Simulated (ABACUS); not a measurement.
**InHg: 7 runs along one coordinate**

System: InHg (R-3m, 2 atoms in the cell).
Method: Kohn-Sham DFT of a periodic cell, PBE, PseudoDojo NC SR 0.4.1 PBE standard, no spin polarisation (ABACUS 3.10.1).

The 7 runs differ only in the geometry, by an even scaling of the cell at fixed fractional positions. The structure derives from an entry of the Crystallography Open Database.

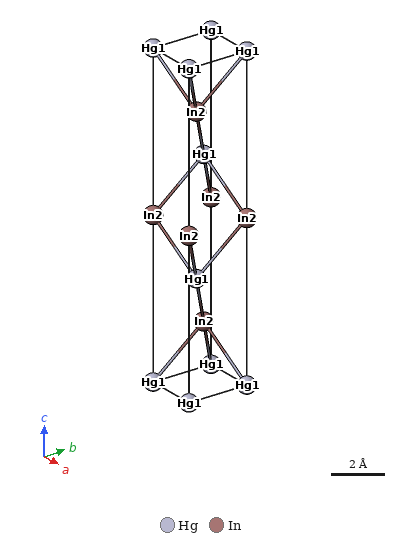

Figure 1. The structure of run 4 (ball-and-stick view of the cell 3 times as large as that of the calculation, set on its symmetry axes, seen slightly off an axis; atoms are numbered from 1 in the order of the input).

## Input of run 4
```
INPUT_PARAMETERS
suffix              InHg
calculation         scf
basis_type          lcao
pseudo_dir          ./
orbital_dir         ./
symmetry            1
dft_functional      pbe
ecutwfc             100
pseudo_rcut         10
nspin               1
nbands              21
ks_solver           genelpa
smearing_method     fd
smearing_sigma      0.00367493
scf_thr             1e-07
scf_nmax            100
mixing_type         broyden
mixing_beta         0.7
cal_force           1
cal_stress          1
out_mul             1
out_chg             1
out_pot             2
out_elf             1
```

## File STRU of run 4
```
ATOMIC_SPECIES
Hg 200.5920 Hg.upf
In 114.8180 In.upf

NUMERICAL_ORBITAL
Hg_confined-atom_7au_3s2p2d1f.orb
In_confined-atom_8au_2s2p2d.orb

LATTICE_CONSTANT
1.8897261246

LATTICE_VECTORS
1.7960000000 1.0369210835 4.3573333333
-1.7960000000 1.0369210835 4.3573333333
0.0000000000 -2.0738421669 4.3573333333

ATOMIC_POSITIONS
Direct

Hg
0.0
1
0.0000000000 0.0000000000 0.0000000000 1 1 1

In
0.0
1
0.5000000000 0.5000000000 0.5000000000 1 1 1
```

## File KPT of run 4
```
K_POINTS
0
Gamma
9 9 9 0 0 0
```

Command:
```bash
OMP_NUM_THREADS=1 mpirun -np 4 abacus > log
```

Run 2 differs from it as follows:
```diff
-out_chg             1
-out_pot             2
-out_elf             1
-1.7960000000 1.0369210835 4.3573333333
--1.7960000000 1.0369210835 4.3573333333
-0.0000000000 -2.0738421669 4.3573333333
+1.7717267542 1.0229069185 4.2984432314
+-1.7717267542 1.0229069185 4.2984432314
+0.0000000000 -2.0458138369 4.2984432314
```

## Results, with one run withheld

| run | volume per atom (Å³) | free energy per atom, from the lowest run given (meV) | pressure (GPa) |
| --- | --- | --- | --- |
| 1 | 22.883 | 100.44 | 9.24 |
| 2 | 23.370 | ? | ? |
| 3 | 23.857 | 53.20 | 6.46 |
| 4 | 24.344 | 35.30 | 5.34 |
| 5 | 24.831 | 20.67 | 4.31 |
| 6 | 25.318 | 8.98 | 3.38 |
| 7 | 25.805 | 0.00 | 2.55 |

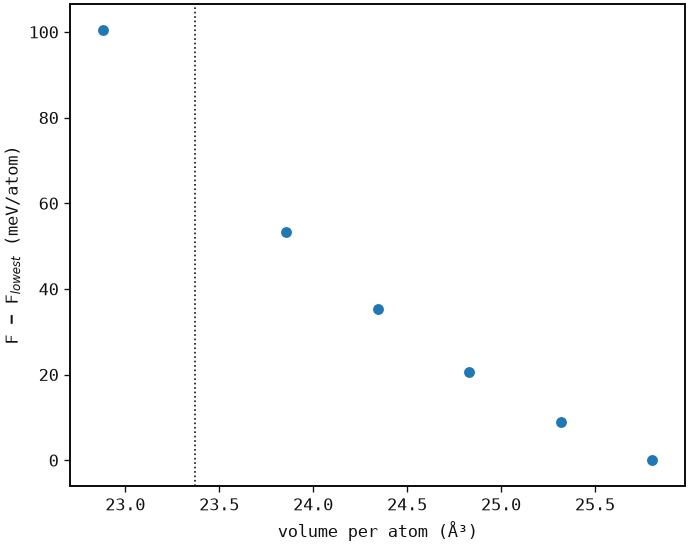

Figure 2. Free energy per atom of the runs given; the dotted line marks run 2.

Estimate the energy of run 2 from the others.

A cubic polynomial in V^(−2/3) (the Birch–Murnaghan form), fitted to the 6 runs given, misses them by at most 0.01 meV per atom. With x = V^(−2/3) − 0.11863 Å⁻², it reads F = 31.072 + 9753.4 x + 5.4235e+05 x² + 1.8465e+06 x³ (meV per atom). At run 2 it gives 74.79 meV per atom, and the run itself gives 74.70. The slope of the fit gives a pressure −dF/dV of 7.74 GPa there, and the run prints 7.73 GPa. The fit has no minimum inside this range.

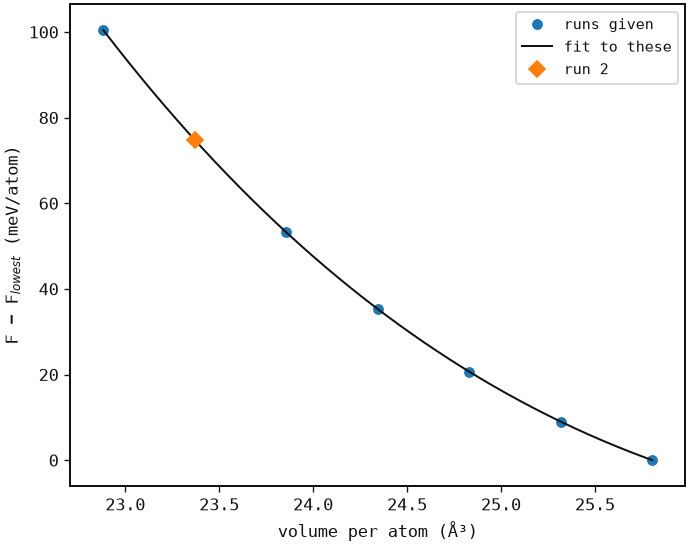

Figure 3. The fit and the withheld run.

## Some lines of the output (run 2)
```
[...]
 E_Fermi        1.0285380926         13.9939786692
 E_Fermi        1.0144898315         13.8028422718
 E_Fermi        1.0164616429         13.8296701417
 E_Fermi        1.0157072263         13.8194057780
 E_Fermi        1.0156623415         13.8187950886
 E_Fermi        1.0156519825         13.8186541468
 E_Fermi        1.0156539412         13.8186807966
 E_Fermi        1.0156536198         13.8186764237
 E_KS(sigma->0) -466.1256082533      -6341.9642559608
 E_Fermi        1.0156536818         13.8186772675
 final etot is -6341.9691279 eV
 EFERMI = 13.818677268 eV
 TOTAL-PRESSURE: 77.345204 KBAR
 !FINAL_ETOT_IS -6341.9691278880818572 eV
```

Notes: Points of doubt noted for this run: home made orbitals. Spin–orbit coupling is left out, which matters for Hg.

Wall-clock times with 2 atoms in the input: PBE equation of state (6 runs), 8.2 to 8.8 s each; PBE single point, 9.7 s. They ran on 4 MPI ranks of Intel Xeon Platinum 8581C (Emerald Rapids). The times give a sense of scale, and aren't a controlled comparison. The hosts were shared with other jobs, which can slow a run.
